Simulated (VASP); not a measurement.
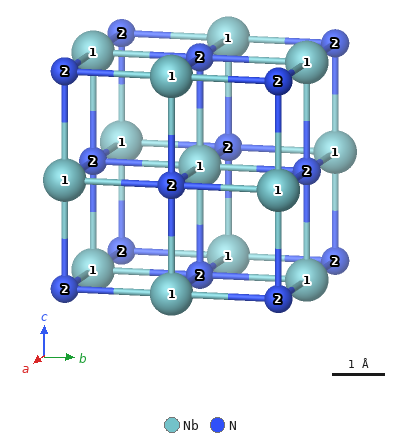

Fig. 1: The structure as given in the input (ball-and-stick view of the cell 4 times as large as that of the calculation, set on its symmetry axes, seen slightly off an axis; atoms are numbered from 1 in the order of the input). An atom can appear more than once, as a periodic image.

# Geometry relaxation of NbN

System: NbN (Fm-3m, 2 atoms in the cell).
Method: Kohn-Sham DFT of a periodic cell, LDA, VASP PAW LDA potentials, recommended, no spin polarisation (VASP 6.6.1).

The structure derives from an entry of the Crystallography Open Database.

**INCAR**
```
SYSTEM = NbN
PREC     = Accurate       ! precision mode
ENCUT    = 600            ! plane-wave cutoff, eV
EDIFF    = 1E-7           ! SCF threshold, eV
ISMEAR   = 1              ! smearing method
SIGMA    = 0.1            ! smearing width, eV
LREAL    = .False.        ! projectors in reciprocal space
LASPH    = .True.         ! aspherical terms in the spheres
NELM     = 80             ! most SCF steps
ALGO     = Normal         ! electronic algorithm
ISIF     = 2              ! what is computed and relaxed
LWAVE    = .False.        ! write WAVECAR
LCHARG   = .False.        ! write CHGCAR
GGA      = CA             ! functional
IBRION   = 2              ! ionic algorithm
NSW      = 40             ! ionic steps
EDIFFG   = -0.01          ! ionic threshold
```

**KPOINTS**
```
regular mesh
0
Gamma
  14 14 14
  0 0 0
```

**POSCAR**
```
NbN                                     
1.0
    0.0000000000      2.1483451753      2.1483451753
    2.1483451753     -0.0000000000      2.1483451753
    2.1483451753      2.1483451753     -0.0000000000
  Nb              N             
     1     1
Direct
     0.5000000000000000    0.5000000000000000    0.5000000000000000
     0.0000000000000000    0.0000000000000000    0.0000000000000000
```

Run on 1 thread of Intel Xeon (Sapphire Rapids), 360 GiB of memory available, shared host.

Launch command:
```bash
cat potpaw_LDA.64/Nb_sv/POTCAR potpaw_LDA.64/N/POTCAR > POTCAR
mpirun -np 1 vasp_std > vasp.out
```

**OSZICAR**
```
N       E                     dE             d eps       ncg     rms          rms(c)
DAV:   1     0.193575848791E+03    0.19358E+03   -0.11249E+04  2709   0.166E+03
DAV:   2    -0.112367400592E+02   -0.20481E+03   -0.19651E+03  3232   0.566E+02
DAV:   3    -0.256022173118E+02   -0.14365E+02   -0.13729E+02  4758   0.117E+02
DAV:   4    -0.262144252491E+02   -0.61221E+00   -0.60957E+00  3419   0.192E+01
DAV:   5    -0.262413008633E+02   -0.26876E-01   -0.26869E-01  4645   0.378E+00    0.136E+01
DAV:   6    -0.229593067288E+02    0.32820E+01   -0.15108E+01  4439   0.404E+01    0.477E+00
DAV:   7    -0.228231049248E+02    0.13620E+00   -0.67043E-01  4099   0.953E+00    0.305E+00
DAV:   8    -0.228039255119E+02    0.19179E-01   -0.15667E-01  3692   0.414E+00    0.857E-01
DAV:   9    -0.228006140326E+02    0.33115E-02   -0.31375E-02  3572   0.167E+00    0.453E-01
DAV:  10    -0.228004867729E+02    0.12726E-03   -0.27006E-03  4593   0.598E-01    0.158E-01
DAV:  11    -0.228004099304E+02    0.76843E-04   -0.44539E-04  3625   0.219E-01    0.327E-02
DAV:  12    -0.228004092776E+02    0.65279E-06   -0.24601E-05  3435   0.591E-02    0.903E-03
DAV:  13    -0.228004088488E+02    0.42881E-06   -0.25670E-06  4339   0.195E-02    0.589E-03
DAV:  14    -0.228004088481E+02    0.77193E-09   -0.21658E-07  2340   0.701E-03
   1 F= -.22800409E+02 E0= -.22800162E+02  d E =-.228004E+02
```

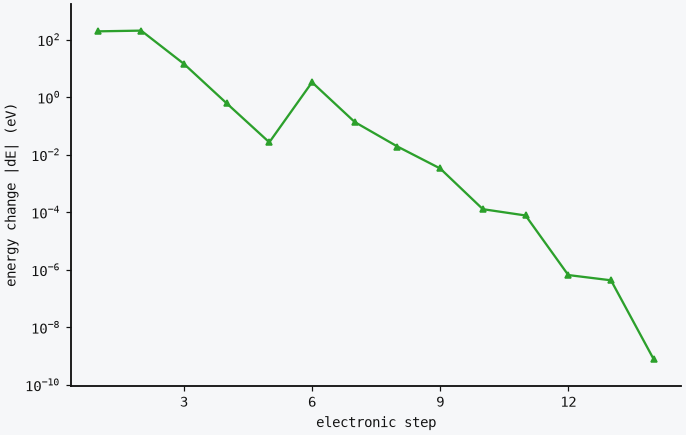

Fig. 2: Convergence of the self-consistent field: energy change |dE| against the electronic step. It takes 14 electronic steps. The density is held fixed in the first few steps, and dE rises again when its update begins.

**Parts of OUTCAR**
```
SYSTEM = NbN
   PREC = Accurate
   ENCUT = 600
   EDIFF = 1E-7
   ISMEAR = 1
   LREAL = .False.
   LASPH = .True.
   NELM = 80
   ISIF = 2
   GGA = CA
   IBRION = 2
   NSW = 40
   EDIFFG = -0.01

 ion  position               nearest neighbor table
   1  0.500  0.500  0.500-   2 2.15   2 2.15   2 2.15   2 2.15   2 2.15   2 2.15
   2  0.000  0.000  0.000-   1 2.15   1 2.15   1 2.15   1 2.15   1 2.15   1 2.15

  LATTYP: Found a face centered cubic cell.
 ALAT       =     4.2966903506

  Lattice vectors:

 A1 = (   0.0000000000,   2.1483451753,   2.1483451753)
 A2 = (   2.1483451753,   0.0000000000,   2.1483451753)
 A3 = (   2.1483451753,   2.1483451753,   0.0000000000)

Analysis of symmetry for initial positions (statically):
=====================================================================
 Subroutine PRICEL returns:
 Original cell was already a primitive cell.

 Routine SETGRP: Setting up the symmetry group for a
 face centered cubic supercell.

 Subroutine GETGRP returns: Found 48 space group operations
 (whereof 48 operations were pure point group operations)
 out of a pool of 48 trial point group operations.

The static configuration has the point symmetry O_h .

Analysis of symmetry for dynamics (positions and initial velocities):
=====================================================================
 Subroutine PRICEL returns:
 Original cell was already a primitive cell.

 Routine SETGRP: Setting up the symmetry group for a
 face centered cubic supercell.

 Subroutine GETGRP returns: Found 48 space group operations
 (whereof 48 operations were pure point group operations)
 out of a pool of 48 trial point group operations.

The dynamic configuration has the point symmetry O_h .

 Subroutine INISYM returns: Found 48 space group operations
 (whereof 48 operations are pure point group operations),
 and found     1 'primitive' translations

----------------------------------------------------------------------------------------

                                     Primitive cell

  volume of cell :      19.8309

  direct lattice vectors                    reciprocal lattice vectors
     0.000000000  2.148345175  2.148345175    -0.232737274  0.232737274  0.232737274
     2.148345175  0.000000000  2.148345175     0.232737274 -0.232737274  0.232737274
     2.148345175  2.148345175  0.000000000     0.232737274  0.232737274 -0.232737274

  length of vectors
     3.038218884  3.038218884  3.038218884     0.403112784  0.403112784  0.403112784

  position of ions in fractional coordinates (direct lattice)
     0.500000000  0.500000000  0.500000000
     0.000000000  0.000000000  0.000000000

  ion indices of the primitive-cell ions
   primitive index   ion index
                 1           1
                 2           2

----------------------------------------------------------------------------------------

 KPOINTS: regular mesh

Automatic generation of k-mesh.
 Grid dimensions read from file:
 generate k-points for:   14   14   14

 Generating k-lattice:

  Cartesian coordinates                     Fractional coordinates (reciprocal lattice)
    -0.016624091  0.016624091  0.016624091     0.071428571  0.000000000  0.000000000
     0.016624091 -0.016624091  0.016624091     0.000000000  0.071428571  0.000000000
     0.016624091  0.016624091 -0.016624091     0.000000000  0.000000000  0.071428571

  Length of vectors
     0.028793770  0.028793770  0.028793770

  Shift w.r.t. Gamma in fractional coordinates (k-lattice)
     0.000000000  0.000000000  0.000000000

 Subroutine IBZKPT returns following result:
 ===========================================

 Found    104 irreducible k-points:

 Following reciprocal coordinates:
            Coordinates               Weight
  0.000000  0.000000  0.000000      1.000000
  0.071429  0.000000  0.000000      8.000000
  0.142857  0.000000  0.000000      8.000000
  0.214286  0.000000  0.000000      8.000000
  0.285714  0.000000  0.000000      8.000000
  0.357143  0.000000  0.000000      8.000000
  0.428571  0.000000  0.000000      8.000000
  0.500000  0.000000  0.000000      4.000000
  0.071429  0.071429  0.000000      6.000000
  0.142857  0.071429  0.000000     24.000000
  0.214286  0.071429  0.000000     24.000000
  0.285714  0.071429  0.000000     24.000000
  0.357143  0.071429  0.000000     24.000000
  0.428571  0.071429  0.000000     24.000000
  0.500000  0.071429  0.000000     24.000000
 -0.428571  0.071429  0.000000     24.000000
 -0.357143  0.071429  0.000000     24.000000
 -0.285714  0.071429  0.000000     24.000000
 -0.214286  0.071429  0.000000     24.000000
 -0.142857  0.071429  0.000000     24.000000
 -0.071429  0.071429  0.000000     12.000000
  0.142857  0.142857  0.000000      6.000000
  0.214286  0.142857  0.000000     24.000000
  0.285714  0.142857  0.000000     24.000000
 [... further k-points ...]
   k-points           NKPTS =    104   k-points in BZ     NKDIM =    104   number of bands    NBANDS=     13
   number of dos      NEDOS =    301   number of ions     NIONS =      2
   total plane-waves  NPLWV =  13824
   dimension x,y,z NGX =    24 NGY =   24 NGZ =   24
   dimension x,y,z NGXF=    48 NGYF=   48 NGZF=   48
   ions per type =               1   1
   NGX,Y,Z   is equivalent  to a cutoff of  13.13, 13.13, 13.13 a.u.
   NGXF,Y,Z  is equivalent  to a cutoff of  26.26, 26.26, 26.26 a.u.
 SYSTEM =  NbN
   PREC   = accura    normal or accurate (medium, high low for compatibility)
   ISTART =      0    job   : 0-new  1-cont  2-samecut
   ICHARG =      2    charge: 1-file 2-atom 10-const
   ISPIN  =      1    spin polarized calculation?
   LNONCOLLINEAR =      F non collinear calculations
   LSORBIT =      F    spin-orbit coupling
   LASPH  =      T    aspherical Exc in radial PAW
   ENCUT  =  600.0 eV  44.10 Ry    6.64 a.u.   6.07  6.07  6.07*2*pi/ulx,y,z
   NELM   =     80;   NELMIN=  2; NELMDL= -5     # of ELM steps
   EDIFF  = 0.1E-06   stopping-criterion for ELM
   LREAL  =      F    real-space projection
   EDIFFG = -.1E-01   stopping-criterion for IOM
   NSW    =     40    number of steps for IOM
   IBRION =      2    ionic relax: 0-MD 1-quasi-New 2-CG
   NFREE  =      1    steps in history (QN), initial steepest desc. (CG)
   ISIF   =      2    stress and relaxation
   ISYM   =      2    0-nonsym 1-usesym 2-fastsym
   POTIM  = 0.5000    time-step for ionic-motion
   TEBEG  =    0.0;   TEEND  =   0.0 temperature during run
   PSTRESS=    0.0 pullay stress
   NELECT =      18.0000    total number of electrons
   NUPDOWN=      -1.0000    fix difference up-down
   EMIN   =  10.00;   EMAX   =-10.00  energy-range for DOS
   EFERMI =   0.00;   METHOD = LEGACY
   ISMEAR =     1;   SIGMA  =   0.10  broadening in eV -4-tet -1-fermi 0-gaus
   EFERMI_NEDOS =   21; number of points for ismear=-14 and -15
   IALGO  =     38    algorithm
   IMIX   =      4    mixing-type and parameters
     AMIX     =   0.40;   BMIX     =  1.00
     AMIX_MAG =   1.60;   BMIX_MAG =  1.00
  volume/ion in A,a.u.               =       9.92        66.91
  Fermi-wavevector in a.u.,A,eV,Ry     =   1.585082  2.995370 34.184413  2.512483
  Thomas-Fermi vector in A             =   2.684601
   LORBIT       =      0    0 simple, 1 ext, 2 COOP (PROOUT), +10 PAW based schemes
   GGA     = CA    functional components
   LHFCALC =     F    Hartree Fock is set to
   AEXX    =    0.0000 exact exchange contribution
   IVDW    =     0    specifies the selected vdW correction
   LEPSILON=     F    determine dielectric tensor
   LRPA    =     F    only Hartree local field effects (RPA)
 conjugate gradient relaxation of ions
 non-spin polarized calculation
 Methfessel and Paxton  Order N= 1 SIGMA  =   0.10
  energy-cutoff  :      600.00
  volume of cell :       19.83
 maximum number of plane-waves:       674
   NGX = 13   NGY = 13   NGZ = 13

 number of electron      17.9999997 magnetization

 Free energy of the ion-electron system (eV)
  ---------------------------------------------------
  ext. energy  EPLUGINS =         0.00000000
  ---------------------------------------------------
  free energy    TOTEN  =       -22.80040885 eV

  energy without entropy =      -22.79966850  energy(sigma->0) =      -22.80016207

 E-fermi :  14.8497     XC(G=0): -14.0080     alpha+bet :-21.7889

 val. band max:       14.8473826588   @ k =  -0.2857   0.3571   0.1429
 cond. band min:      14.9084825131   @ k =   0.2143   0.1429   0.0000
 fundamental gap:      0.0610998543
 Fermi energy:        14.8496667308

 k-point     1 :       0.0000    0.0000    0.0000
  band No.  band energies     occupation
      1     -41.1485      2.00000
      2     -16.8847      2.00000
      3     -16.8847      2.00000
      4     -16.8847      2.00000
      5      -2.9270      2.00000
      6      11.3770      2.00000
      7      11.3770      2.00000
      8      11.3770      2.00000
      9      12.6864      2.00000
     10      12.6864      2.00000
     11      12.6864      2.00000
     12      14.7194      2.06923
     13      14.7194      2.06923

 k-point     2 :       0.0714    0.0000    0.0000
  band No.  band energies     occupation
      1     -41.1393      2.00000
      2     -16.9596      2.00000
      3     -16.8904      2.00000
      4     -16.8904      2.00000
      5      -2.7956      2.00000
      6      10.7460      2.00000
      7      10.8693      2.00000
      8      10.8693      2.00000
      9      12.8934      2.00000
     10      12.8934      2.00000
     11      13.0431      2.00000
     12      15.2924     -0.00000
     13      15.2924     -0.00000

 k-point     3 :       0.1429    0.0000    0.0000
  band No.  band energies     occupation
      1     -41.1136      2.00000
      2     -17.1645      2.00000
      3     -16.9065      2.00000
      4     -16.9065      2.00000
      5      -2.4254      2.00000
      6       9.5895      2.00000
      7       9.9531      2.00000
      8       9.9531      2.00000
      9      13.3399      2.00000
     10      13.3399      2.00000
     11      13.5377      2.00000
     12      16.5576     -0.00000
     13      16.5576     -0.00000

 k-point     4 :       0.2143    0.0000    0.0000
  band No.  band energies     occupation
      1     -41.0761      2.00000
      2     -17.4489      2.00000
      3     -16.9295      2.00000
      4     -16.9295      2.00000
      5      -1.8801      2.00000
      6       8.3519      2.00000
      7       9.0666      2.00000
      8       9.0666      2.00000
      9      13.9822      2.00000
     10      13.9822      2.00000
     11      14.0520      2.00000
     12      18.0510      0.00000
     13      18.0510      0.00000

 k-point     5 :       0.2857    0.0000    0.0000
  band No.  band energies     occupation
      1     -41.0341      2.00000
      2     -17.7503      2.00000
      3     -16.9549      2.00000
      4     -16.9549      2.00000
      5      -1.2462      2.00000
      6       7.1885      2.00000
      7       8.3290      2.00000
      8       8.3290      2.00000
      9      14.7049      2.05985
     10      14.7780      1.93114
     11      14.7780      1.93114
     12      19.5620      0.00000
     13      19.5620      0.00000

 [... the levels of 18 k-points are left out ...]

 k-point    24 :       0.2857    0.1429    0.0000
  band No.  band energies     occupation
      1     -41.0375      2.00000
      2     -17.5712      2.00000
      3     -17.0406      2.00000
      4     -17.0178      2.00000
      5      -1.6006      2.00000
      6       7.2338      2.00000
      7       9.1048      2.00000
      8       9.5007      2.00000
      9      12.3305      2.00000
     10      15.4845     -0.00000
     11      15.7673     -0.00000
     12      17.1922      0.00000
     13      18.9912      0.00000

 [... further k-points ...]

------------------------ aborting loop because EDIFF is reached ----------------------------------------

  FORCE on cell =-STRESS in cart. coord.  units (eV):
  Direction    XX          YY          ZZ          XY          YZ          ZX
  --------------------------------------------------------------------------------------
  -------------------------------------------------------------------------------------
  Total        1.9355558      1.9355558      1.9355558     -0.0000000     -0.0000000      0.0000000
  in kB      156.3774415    156.3774415    156.3774415     -0.0000000     -0.0000000      0.0000000
  external PRESSURE =     156.3774415 kB  Pullay stress =       0.0000000 kB

 VOLUME and BASIS-vectors are now :
 -----------------------------------------------------------------------------
  energy-cutoff  :      600.00
  volume of cell :       19.83
      direct lattice vectors                 reciprocal lattice vectors
     0.000000000  2.148345175  2.148345175    -0.232737274  0.232737274  0.232737274
     2.148345175  0.000000000  2.148345175     0.232737274 -0.232737274  0.232737274
     2.148345175  2.148345175  0.000000000     0.232737274  0.232737274 -0.232737274

 POSITION                                       TOTAL-FORCE (eV/Angst)
 -----------------------------------------------------------------------------------
      2.14835      2.14835      2.14835        -0.000000      0.000000     -0.000000
      0.00000      0.00000      0.00000         0.000000     -0.000000      0.000000
 -----------------------------------------------------------------------------------
    total drift:                                0.000000     -0.000000      0.000000

  FREE ENERGIE OF THE ION-ELECTRON SYSTEM (eV)
  ---------------------------------------------------
  free  energy   TOTEN  =       -22.8004088481 eV

  energy  without entropy=      -22.7996685002  energy(sigma->0) =      -22.80016207

 reached required accuracy - stopping structural energy minimisation
```

**CONTCAR**
```
NbN
   1.00000000000000
     0.0000000000000000    2.1483451752999998    2.1483451752999998
     2.1483451752999998    0.0000000000000000    2.1483451752999998
     2.1483451752999998    2.1483451752999998    0.0000000000000000
  Nb              N
     1     1
Direct
     0.5000000000000000    0.5000000000000000    0.5000000000000000
     0.0000000000000000    0.0000000000000000    0.0000000000000000

  0.00000000E+00  0.00000000E+00  0.00000000E+00
  0.00000000E+00  0.00000000E+00  0.00000000E+00
```

**Results in brief**

- outcome: converged
- space group (tolerance 0.01 Å): Fm-3m (225)
- electrons treated: 18
- free energy: −22.8004 eV
- gap on the k-point mesh: none (metallic)
- pressure: 15.64 GPa
- final volume: 19.83 Å³
- largest force (length of the vector): under 0.001 eV/Å
- wall time: 16 s
- peak memory: 0.15 GiB

The cell is under a pressure of 15.6 GPa at this level, so it is not at its volume of zero pressure.
